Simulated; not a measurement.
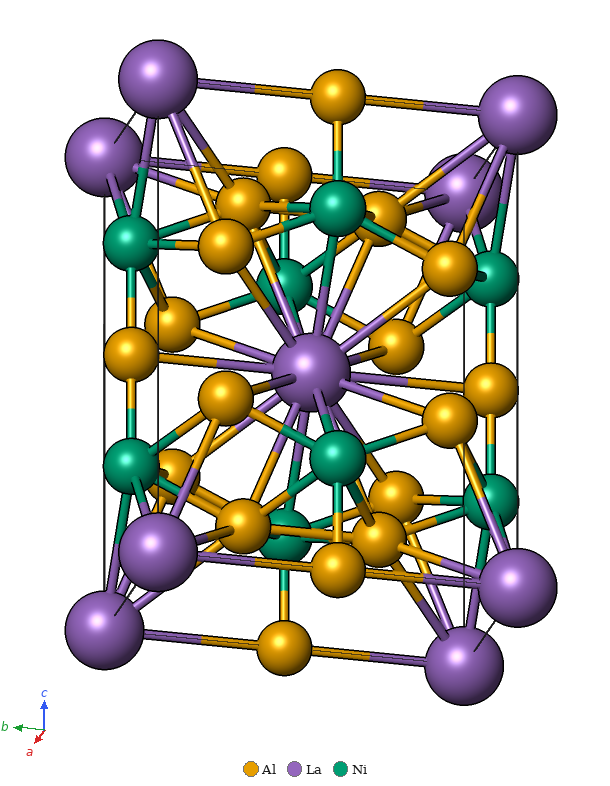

Crystal structure, ball-and-stick style, seen from a general direction. The box is the conventional unit cell; atoms on or close to its faces, edges and corners are drawn wherever they repeat. Cell: a = 4.018 Å, b = 7.037 Å, c = 9.683 Å, α = 90.00°, β = 90.00°, γ = 90.00°.

- It has the composition LaAl₅Ni₂.
- It belongs to space group Immm (No. 71) and has a body-centred orthorhombic lattice.
- The cell has 16 atoms, namely 2 La, 10 Al, 4 Ni.

The initial geometry was a structure listed in the Materials Project. Earlier steps of the study, as a rule a relaxation of our own, may have changed the cell and positions, so they can lie some per cent off the listed ones. It went into a calculation with the program.

Run time: the PBE single point behind this (8 atoms in its input) took 4.1 s of wall time on 8 threads of Intel Xeon 6975P-C (Granite Rapids), with a peak memory of 0.95 GiB. The host was shared, so the time is rough. The program was a development build.
